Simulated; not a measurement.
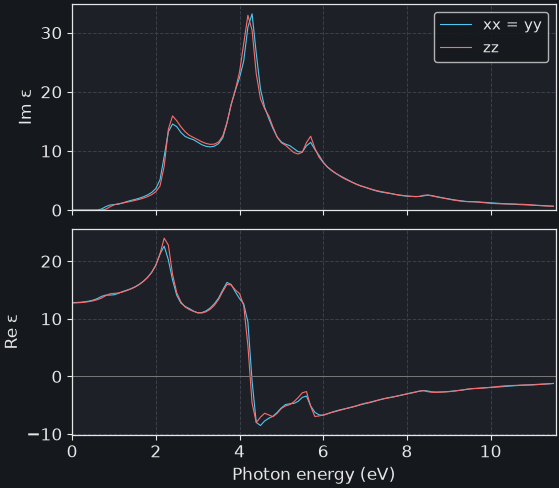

Imaginary and real parts of the dielectric function from interband transitions, 12×12×12 mesh, 0.1 eV broadening.

Calculation on Ga₂AsP, space group R3m (No. 160), 4 atoms in the cell.

Method: DFT PBE, scalar-relativistic, plane waves, PAW, no spin polarisation, 12×12×12 k mesh, Gaussian smearing of 0.01 eV.

**Where does absorption set in?**

The smallest direct gap is 0.73 eV; Im ε reaches a twentieth of its peak at about 1.5 eV.

**Where are the main peaks of Im ε?**

The most prominent peaks of Im ε (xx = yy) lie at 2.4 eV (15) and 4.3 eV (33). For zz they lie at 2.4 eV (16) and 4.2 eV (33).

**Does it absorb visible light at this level?**

It absorbs visible light at this level: direct transitions start below the visible range, in the infrared (semilocal gaps are too small, so the true onset lies higher).

Independent particles: no excitons or local fields. Re ε holds only the bands summed; completed, the static electronic values are 12.90 and 12.84.

Cost: the PBE single point behind this (4 atoms in its input) took 77 s on 2 threads of AMD EPYC 9R45 (Zen 5), with a peak memory of 2.1 GiB. Command: `dft run input.yaml --threads 2 --pin off --max-ram 7168MiB --backend cpu --events-out ev --progress --plain --runs-dir out`. The host was shared, and the program was a development build.
